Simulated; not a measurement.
## What a change does: geometry relaxation on AgPt

System: AgPt (R-3m, 2 atoms in the cell).
Method of the first run: DFT, PBEsol, PAW with the program's default frozen-core files, scalar-relativistic, no spin polarisation.

The structure derives from a Materials Project entry. Its volume is 0.80 times that of the source entry. Text and figures count atoms from 1; the logs count them from 0 in places.

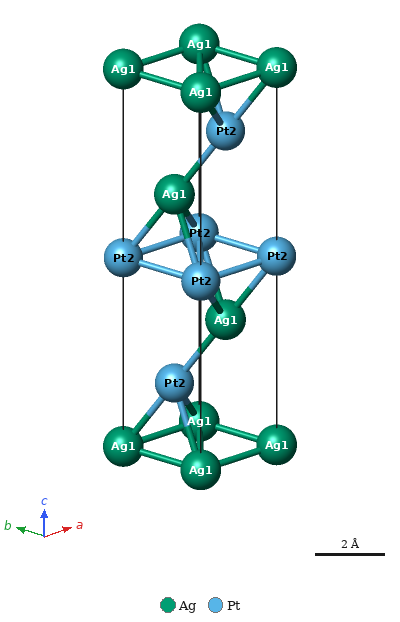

Fig. 1: The structure as given in the input (ball-and-stick view of the cell 3 times as large as that of the calculation, set on its symmetry axes, seen at an oblique angle; atoms are numbered from 1 in the order of the input). An atom can appear more than once, as a periodic image.

### Input file, the first run
```yaml
crystal:
  lattice:
    - [1.2974845632, 0.7491030618, 4.4062585961]
    - [-1.2974845632, 0.7491030618, 4.4062585961]
    - [0.0, -1.4982061237, 4.4062585961]
  atoms:
    - { symbol: Ag, position: [0.0, 0.0, 0.0] }
    - { symbol: Pt, position: [0.5, 0.5, 0.5] }
kpoints:
  mp_grid: { grid: [15, 15, 15] }
scf:
  occupations: { method: fermi_dirac, width: 0.05 }
hamiltonian:
  xc: pbesol
  pseudopotentials: { kind: paw }
output:
  forces: true
  stress: true
  write_density: true
  write_potential: true
  elf: true
  volumetric_format: npy
relax:
  f_tol: 0.01
  max_steps: 30
  cell: { stress_tol: 0.13, fix: [volume] }
```

Command:
```bash
dft run input.yaml --threads 1 --pin off --max-ram 2048MiB --backend cpu --events-out ev --progress --plain --runs-dir out
```

Hardware: 1 thread of Intel Xeon @ 2.50GHz (Skylake/Cascade Lake), 12 GiB of memory available, shared host.

### Output, shortened to warnings, some set-up lines, iterations and results (the first run)
```
Basis set: ecut = 420 eV, 501 PW (Γ), FFT grids on a1−a2, a2, −a2+a3, exchange–correlation on 36×64×36 points (8 copies of the dense FFT grid, shifted against one another)
Symmetry: 12 space group operations
k-points: 344 of 3375
Initial density: superposition of atomic densities (neutral atoms: chi_scale 0, normalization atom), corrected by the library's trained network
[...]
SCF iter   1: F=—  HF=-19905.253295 eV  |F-HF|=—  |Δ(HF+E_count)|=         —  Δρ=1.12e-2  dr2=5.36e-2  ethr=1.77e-3  ⟨swp⟩=5.3  Hψ=31220  notcnv=0
SCF iter   2: F=—  HF=-19905.244314 eV  |F-HF|=—  |Δ(HF+E_count)|=   8.98e-3  Δρ=5.16e-3  dr2=1.48e-2  ethr=1.45e-4  ⟨swp⟩=2.0  Hψ=11535  notcnv=0  defer=39
SCF iter   3: F=—  HF=-19905.240645 eV  |F-HF|=—  |Δ(HF+E_count)|=   3.67e-3  Δρ=1.70e-3  dr2=1.54e-3  ethr=4.01e-5  ⟨swp⟩=2.9  Hψ=11766  notcnv=0  defer=39
SCF iter   4: F=—  HF=-19905.240133 eV  |F-HF|=—  |Δ(HF+E_count)|=   5.12e-4  Δρ=3.77e-4  dr2=8.12e-5  ethr=4.17e-6  ⟨swp⟩=2.5  Hψ=11766  notcnv=0  defer=39
SCF iter   5: F=—  HF=-19905.240108 eV  |F-HF|=—  |Δ(HF+E_count)|=   2.54e-5  Δρ=1.07e-4  dr2=3.44e-6  ethr=2.19e-7  ⟨swp⟩=2.4  Hψ=12156  notcnv=0  defer=39
[... 20 lines ...]
SCF iter   3: F=—  HF=-19905.245730 eV  |F-HF|=—  |Δ(HF+E_count)|=   4.27e-8  Δρ=4.39e-6  dr2=5.50e-9  ethr=1.23e-10  ⟨swp⟩=1.7  Hψ=11411  notcnv=0
SCF iter   4: F=—  HF=-19905.245730 eV  |F-HF|=—  |Δ(HF+E_count)|=   1.46e-9  Δρ=1.61e-6  dr2=1.16e-9  ethr=1.49e-11  ⟨swp⟩=2.6  Hψ=13032  notcnv=0
SCF iter   5: F=-19905.245730 eV  HF=-19905.245730 eV  |F-HF|=1.46e-11  |Δ(HF+E_count)|=  2.40e-10  Δρ=3.64e-7  dr2=2.81e-11  ethr=1.00e-12  ⟨swp⟩=4.2  Hψ=38356  notcnv=0
SCF 4 converged in 5 iterations: F = -19905.245730 eV  dr2 = 2.81e-11
relax step   4: F+E_penalty+E_count = -19905.24573015 eV  Δ(F+E_penalty+E_count) = -2.810e-5 eV  max|allowed force component| = 8.415e-29 eV/Å  Δτ_max = 0.0000 Å  P = +65.653 …
basis re-selected at this cell: Δ(F+E_penalty+E_count) = -2.810e-5 eV, ΔP = -0.003 GPa vs the last step (what re-selecting the basis moved, of the pressure what is left beyond the Pulay correction that the steps carried, after the strain that the cell walked since its last selection, with what the …
SCF converged after 5 iterations
Free energy (F): -19905.245730 eV
Harris-Foulkes:  -19905.245730 eV  (|F-HF|=1.46e-11)
Internal energy: -19905.238286 eV  (E = F + TS)
E sigma→0 (E₀):  -19905.242008 eV
Entropy (-TS):   -0.007444 eV (-3.722 meV/atom)
Fermi energy:    26.447824 eV
--- Per-component energies (eV) ---
  E_band       = -159.708940
  E_kinetic    = 1179.996350
  E_local      = -3004.868197  (includes V_loc(G=0)·N_el)
  E_nonlocal   = 285.780907
  E_hartree    = 1313.842200
  E_xc         = -450.152282
  E_vxc        = -544.958696  (∫ρ·V_xc dr)
  E_paw        = -13151.809698  (= ΣΔE_a)
  E_vpaw       = -703.344338  (= ΣTr[D̂ρ^β])
  E_aug_tail   = 0.000497  (compensation charges beyond the density's cutoff)
  E_ewald      = -6078.637784
  E_core_change = 0.609720  (= ΣΔE_core)
  E_smearing   = -0.007444  (= −TS)
  E_closure    = 0.000000  (closes the sum)
  Σ components = -19905.245730   (vs F -19905.245730, Δ=0.00e0)
--- Forces (eV/Å), atoms counted from 1 ---
  atom   1  Ag    -0.00000000    -0.00000000     0.00000000
  atom   2  Pt    -0.00000000     0.00000000    -0.00000000
  max |Σ_I F_I| component: 1.01e-28 eV/Å
--- Stress (GPa, compression-positive) ---
       65.648908       0.000000      -0.000000
        0.000000      65.648908      -0.000000
       -0.000000      -0.000000      65.661622
  P = ⅓ Tr σ = 65.6531 GPa (656.531 kbar)
--- Relaxed structure (3 steps of the walk, 3 accepted, 1 SCFs on fresh bases) ---
  F+E_penalty+E_count = -19905.24573015 eV   max|allowed force component| = 8.415e-29 eV/Å   (the final SCF, on the basis selected at the relaxed cell)
  cell:  # Å, volume = 25.6960 Å³
    - [1.3044987264371097, 0.7531526908495012, 4.359001934881764]
    - [-1.3044987264371097, 0.7531526908495012, 4.359001934881764]
    - [-8.767895679182669e-19, -1.5063053817484662, 4.359001934873219]
  atoms:
    - { symbol: Ag, position: [1.6176131526248434e-36, -1.4747967030310247e-36, -5.981181486760157e-37] }
    - { symbol: Pt, position: [0.5, 0.5, 0.5] }
```

For the second run the input was changed thus:
```diff
+  n_extra_bands: 32
+  hubbard: { sites: [{ species: Pt, l: d, u_eff: 6.0 }], double_counting: fll }
-  write_density: true
-  write_potential: true
-  elf: true
-  volumetric_format: npy
```

How does the second run compare with the first run?

The total energies belong to different models, so their difference says nothing on which is more stable or more accurate. The pressure goes from 65.65 to 65.13 GPa. The SCF takes 24 iterations over all geometry steps against 22. On the same kind of shared host the second run took about 2.6 times as long. The two runs start from different initial densities, which also moves the count.

### Output, shortened to warnings, some set-up lines, iterations and results (the second run)
```
Basis set: ecut = 420 eV, 501 PW (Γ), FFT grids on a1−a3, a2−a3, a3, exchange–correlation on 36×36×64 points (8 copies of the dense FFT grid, shifted against one another)
Symmetry: 12 space group operations
k-points: 344 of 3375
Initial density: superposition of atomic densities (chi_scale 0.1, normalization cell, long waves kept (reshape's long-wave potential 0.00 eV rms))
[...]
SCF iter   1: F=—  HF=-19903.426874 eV  |F-HF|=—  |Δ(HF+E_count)|=         —  Δρ=7.87e-2  dr2=1.70e0  ethr=3.10e-3  ⟨swp⟩=5.3  Hψ=72538  notcnv=0  defer=5618
SCF iter   2: F=—  HF=-19903.063731 eV  |F-HF|=—  |Δ(HF+E_count)|=   3.63e-1  Δρ=3.43e-2  dr2=2.93e-1  ethr=3.10e-3  ⟨swp⟩=2.0  Hψ=22812  notcnv=0  defer=8562
SCF iter   3: F=—  HF=-19903.011857 eV  |F-HF|=—  |Δ(HF+E_count)|=   5.19e-2  Δρ=8.19e-3  dr2=9.12e-3  ethr=7.92e-4  ⟨swp⟩=2.2  Hψ=14660  notcnv=0  defer=8563
SCF iter   4: F=—  HF=-19903.014689 eV  |F-HF|=—  |Δ(HF+E_count)|=   2.83e-3  Δρ=1.94e-3  dr2=9.16e-4  ethr=2.46e-5  ⟨swp⟩=1.3  Hψ=19407  notcnv=0  defer=8562
SCF iter   5: F=—  HF=-19903.014498 eV  |F-HF|=—  |Δ(HF+E_count)|=   1.92e-4  Δρ=7.43e-4  dr2=1.05e-4  ethr=2.48e-6  ⟨swp⟩=2.1  Hψ=12433  notcnv=0  defer=8562
[... 22 lines ...]
SCF iter   3: F=—  HF=-19903.047189 eV  |F-HF|=—  |Δ(HF+E_count)|=   1.30e-7  Δρ=4.82e-6  dr2=9.66e-10  ethr=1.27e-10  ⟨swp⟩=2.0  Hψ=23554  notcnv=0
SCF iter   4: F=—  HF=-19903.047189 eV  |F-HF|=—  |Δ(HF+E_count)|=   3.46e-9  Δρ=3.50e-6  dr2=5.62e-9  ethr=1.00e-12  ⟨swp⟩=4.0  Hψ=36443  notcnv=0
SCF iter   5: F=-19903.047189 eV  HF=-19903.047189 eV  |F-HF|=1.46e-11  |Δ(HF+E_count)|=   1.14e-9  Δρ=3.99e-7  dr2=2.66e-11  ethr=1.00e-12  ⟨swp⟩=2.9  Hψ=47300  notcnv=0
SCF 4 converged in 5 iterations: F = -19903.047189 eV  dr2 = 2.66e-11
relax step   4: F+E_penalty+E_count = -19903.04718899 eV  Δ(F+E_penalty+E_count) = -1.110e-5 eV  max|allowed force component| = 1.136e-28 eV/Å  Δτ_max = 0.0000 Å  P = +65.134 …
basis re-selected at this cell: Δ(F+E_penalty+E_count) = -1.110e-5 eV, ΔP = -0.006 GPa vs the last step (what re-selecting the basis moved, of the pressure what is left beyond the Pulay correction that the steps carried, after the strain that the cell walked since its last selection, with what the …
SCF converged after 5 iterations
Free energy (F): -19903.047189 eV
Harris-Foulkes:  -19903.047189 eV  (|F-HF|=1.46e-11)
Internal energy: -19903.042297 eV  (E = F + TS)
E sigma→0 (E₀):  -19903.044743 eV
Entropy (-TS):   -0.004892 eV (-2.446 meV/atom)
Fermi energy:    25.410311 eV
--- Per-component energies (eV) ---
  E_band       = -175.951653
  E_kinetic    = 1183.964150
  E_local      = -3016.863574  (includes V_loc(G=0)·N_el)
  E_nonlocal   = 288.759510
  E_hartree    = 1321.241149
  E_xc         = -450.213343
  E_vxc        = -545.027380  (∫ρ·V_xc dr)
  E_hubbard    = 1.878934  (on-site DFT+U / exact-exchange correction)
  E_vhub       = -24.202517  (the Hubbard potential's part of the band-sum identity)
  E_paw        = -13153.255384  (= ΣΔE_a)
  E_vpaw       = -705.064908  (= ΣTr[D̂ρ^β])
  E_aug_tail   = 0.000503  (compensation charges beyond the density's cutoff)
  E_ewald      = -6079.163962
  E_core_change = 0.609720  (= ΣΔE_core)
  E_smearing   = -0.004892  (= −TS)
  E_closure    = 0.000000  (closes the sum)
  Σ components = -19903.047189   (vs F -19903.047189, Δ=0.00e0)
--- Forces (eV/Å), atoms counted from 1 ---
  atom   1  Ag     0.00000000    -0.00000000    -0.00000000
  atom   2  Pt    -0.00000000     0.00000000     0.00000000
  max |Σ_I F_I| component: 1.77e-28 eV/Å
--- Stress (GPa, compression-positive) ---
       65.126809       0.000000      -0.000000
        0.000000      65.126809      -0.000000
        0.000000      -0.000000      65.149148
  P = ⅓ Tr σ = 65.1343 GPa (651.343 kbar)
Occupation matrices written to [file]
--- Relaxed structure (3 steps of the walk, 3 accepted, 1 SCFs on fresh bases) ---
  F+E_penalty+E_count = -19903.04718899 eV   max|allowed force component| = 1.136e-28 eV/Å   (the final SCF, on the basis selected at the relaxed cell)
  cell:  # Å, volume = 25.6960 Å³
    - [1.314112847807052, 0.7587034064106994, 4.295453856478459]
    - [-1.314112847807052, 0.7587034064106994, 4.295453856478459]
    - [-2.0634655368890308e-18, -1.5174068128701417, 4.295453856469851]
  atoms:
[...]
```

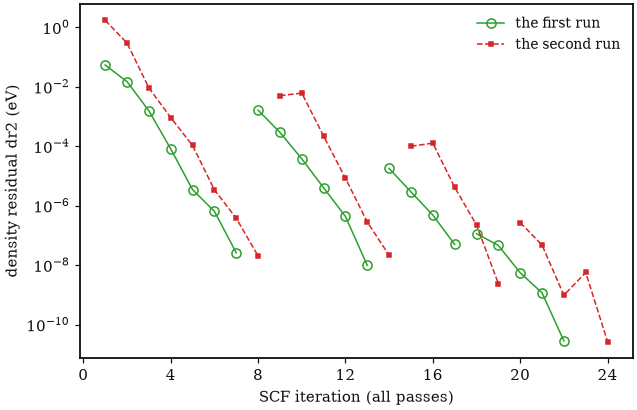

Fig. 2: Convergence of the two runs: density residual dr2 against the SCF iteration. A break in a curve parts two SCF passes. The first run takes 22 iterations in all, and the second run takes 24.

### The two runs side by side

| quantity | the first run | the second run |
| --- | --- | --- |
| outcome | converged | converged |
| free energy per atom (eV) | −9952.6229 | −9951.5236 |
| energy per atom, smearing taken to zero (eV) | −9952.6210 | −9951.5224 |
| pressure (GPa) | 65.65 | 65.13 |
| largest force (eV/Å) | 0.000 | 0.000 |
| SCF iterations | 22 | 24 |
| irreducible k-points | 344 | 344 |
| wall time (shared host) | 68 s | 2.9 min |

For both runs: Spin–orbit coupling is left out, which matters for Pt. For the first run: The cell is under a pressure of 66 GPa at this level, so it is not at its volume of zero pressure. For the second run: The cell is under a pressure of 65 GPa at this level, so it is not at its volume of zero pressure.
